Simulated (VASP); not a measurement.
InAs (space group P6_3mc, No. 186): the geometry relaxed with VASP Kohn-Sham DFT of a periodic cell, BLYP with D3, VASP PAW PBE potentials, recommended in VASP 6.6.1.

Space group P6_3mc (No. 186). a = 4.377 Å, b = 4.377 Å, c = 7.212 Å, α = 90.00°, β = 90.00°, γ = 120.00°

| atom | site | symmetry | x | y | z |
| --- | --- | --- | --- | --- | --- |
| In | 2b | 3m. | 0.3333 | 0.6667 | 0.0009 |
| As | 2b | 3m. | 0.3333 | 0.6667 | 0.3746 |

Describe the stacking along c, with columns A (0, 0), B (1/3, 2/3), C (2/3, 1/3) of the hexagonal mesh.

In(B) – As(B) – In(C) – As(C) (four layers in 7.21 Å).

As layers alone: BC, the hexagonal close-packed type.

In: two tetrahedral sites, counted in one hexagonal cell.

Polytype symbol 2H, the symbol of a tetrahedral polytype (number of double layers in the repeat and lattice).

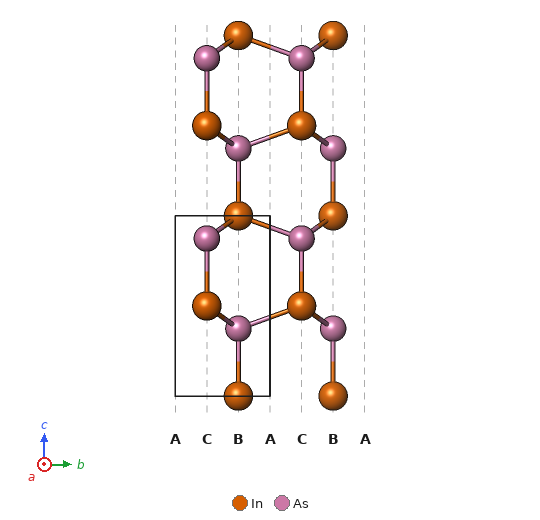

Projection along an edge of the hexagonal mesh, stacking direction c upwards. The dashed lines mark the three columns A (0, 0), B (1/3, 2/3) and C (2/3, 1/3). The sequence starts with the first layer at or above the cell's origin.

Run time: the BLYP+D3 cell relaxation behind this (4 atoms in its input) took 4.6 min on one MPI rank of Intel Xeon Platinum 8375C (Ice Lake). Command: `mpirun -np 1 vasp_std > vasp.out`. The host was shared with other jobs.
